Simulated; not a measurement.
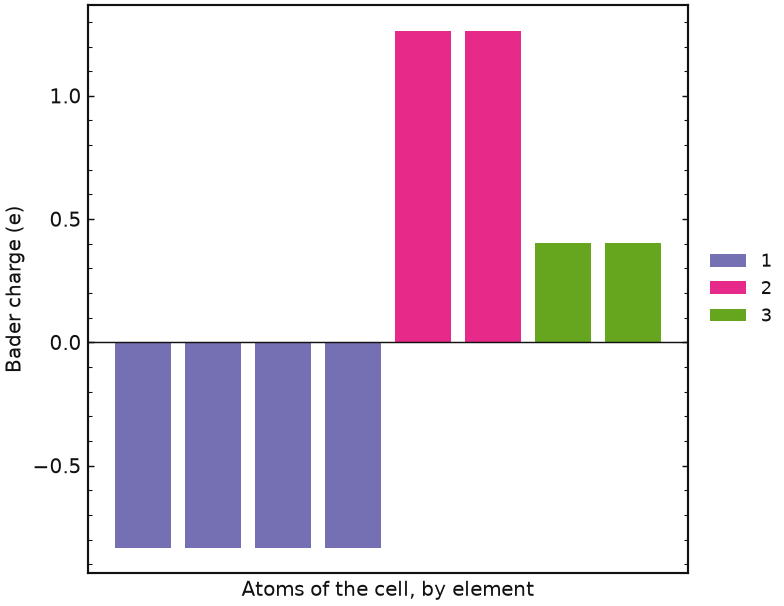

Bader charges of the atoms (positive: electrons lost).

Structure: GaAgS₂, space group I-42d (No. 122), 8 atoms in the cell, a database entry, rescaled.

Computed with an electronic-structure code: DFT with PBE, PAW plane waves, no spin polarisation, 5×5×5 k mesh.

> Which number is which element?

1 is S; 2 is Ga; 3 is Ag. The Bader charges are Ga +1.26 e, Ag +0.40 e and S −0.83 e.

The atoms aren't at rest in this cell (largest force 1.0 eV/Å), so the relaxed material can differ.

Time and hardware: the run behind this (8 atoms in its input) took 69 s of wall time on one thread (processor not recorded). The program was a development build.
